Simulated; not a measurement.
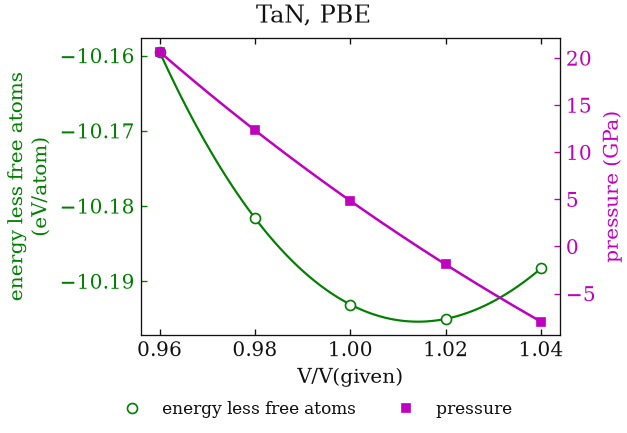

The plot gives the computed energy less free atoms and pressure against V/V(given) for TaN, space group P-6m2 (No. 187).

Structure:
```cif
data_structure
_symmetry_space_group_name_H-M 'P 1'
_symmetry_Int_Tables_number 1
_cell_length_a 2.9380
_cell_length_b 2.9380
_cell_length_c 2.8830
_cell_angle_alpha 90.000
_cell_angle_beta 90.000
_cell_angle_gamma 120.000
_cell_volume 21.55
loop_
_atom_site_label
_atom_site_type_symbol
_atom_site_fract_x
_atom_site_fract_y
_atom_site_fract_z
_atom_site_occupancy
Ta1 Ta 0.33333 0.66667 0.50000 1
N1 N 0.00000 0.00000 0.00000 1
```

Method: periodic Kohn-Sham DFT of a crystal at fixed atoms, scaled to the stated factor times the given cell; pressure positive in compression, energy less spherical unpolarised free atoms. Level: PBE.

method all-electron LAPW; relativity scalar; k mesh 12×12×10; occupations Fermi–Dirac; smearing width 0.02 eV; basis error target 0.25 (meV/atom); nucleus Gaussian.

V(given) is 10.78 Å³/atom.

Give the fitted equation-of-state parameters.

Answer. A third-order Birch–Murnaghan fit gives V0 = 10.93 Å³/atom, B0 = 335 GPa and B′ = 4.3.

How does the pressure vary with V/V(given)?

Answer. It falls from 20.7 GPa at V/V(given) 0.96 to −8.0 GPa at 1.04, and changes sign near 1.01.

Keep in mind: no spin-orbit coupling on heavy atoms; the atomic fractions, and in a volume scan the shape, are frozen while scaling, which makes layered, chain and framework solids too stiff.

Timing: 5 timed runs behind this (inputs of 2 atoms) took 27 to 33 s of wall time each (median 28 s), on one thread (processor not recorded). The program was a development build.
